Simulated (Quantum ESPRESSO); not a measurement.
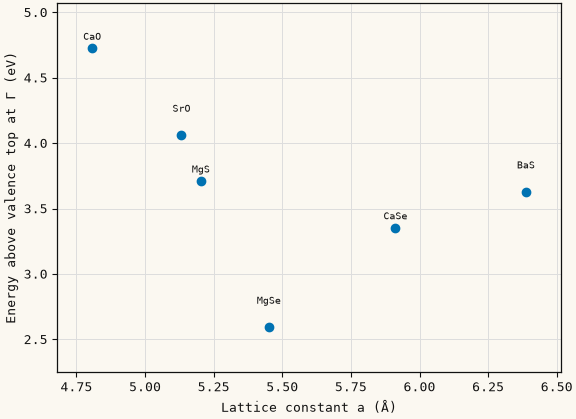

Lowest conduction level at Γ, counted from the valence-band top at Γ, for six rocksalt crystals against the lattice constant, each in its database cell. All by Quantum ESPRESSO with PBE, without spin-orbit coupling, no moments; potentials: SSSP 1.3 efficiency PBE (CaO, MgSe and CaSe); PseudoDojo 0.4.1 SR PBE standard (SrO and BaS); PseudoDojo 0.4 SR PBE stringent (MgS).

Does the value at Γ follow the lattice constant?

Answer. No: there is no clear trend (correlation −0.49). More than one element changes from compound to compound, so size isn't the only cause. The lowest value is 2.59 eV (MgSe) and the highest 4.73 eV (CaO).

```
compound  a (Å)    k mesh  Γ (eV)  smallest gap found (eV)
     CaO  4.807  10×10×10    4.73                     3.65
     SrO  5.133     9×9×9    4.06                     3.32
     MgS  5.203     6×6×6    3.71                     2.78
    MgSe  5.451     8×8×8    2.59                     1.79
    CaSe  5.912     8×8×8    3.35                     2.02
     BaS  6.388     7×7×7    3.63                     2.15
```

LDA, GGA and most meta-GGA functionals understate gaps. Spin-orbit coupling is left out, which matters for Ba and Se. CaO: the cell is a database's computed one. BaS: this release of the barium file is off. The cells aren't all at rest for this functional, so they lie at different pressures. In CaO, SrO, MgS, MgSe, CaSe and BaS the smallest gap lies off the points plotted.

Wall times with 2 atoms in the input: PBE single point (4 runs), 7.9 to 49 s each on 1 to 2 threads or MPI ranks; PBE band structure (2 runs), 46 to 70 s each on one thread. They ran on various Arm Neoverse and Intel Xeon processors. Each time covers all that its run computed. The hosts were shared with other jobs. Quantum ESPRESSO was version 7.5.
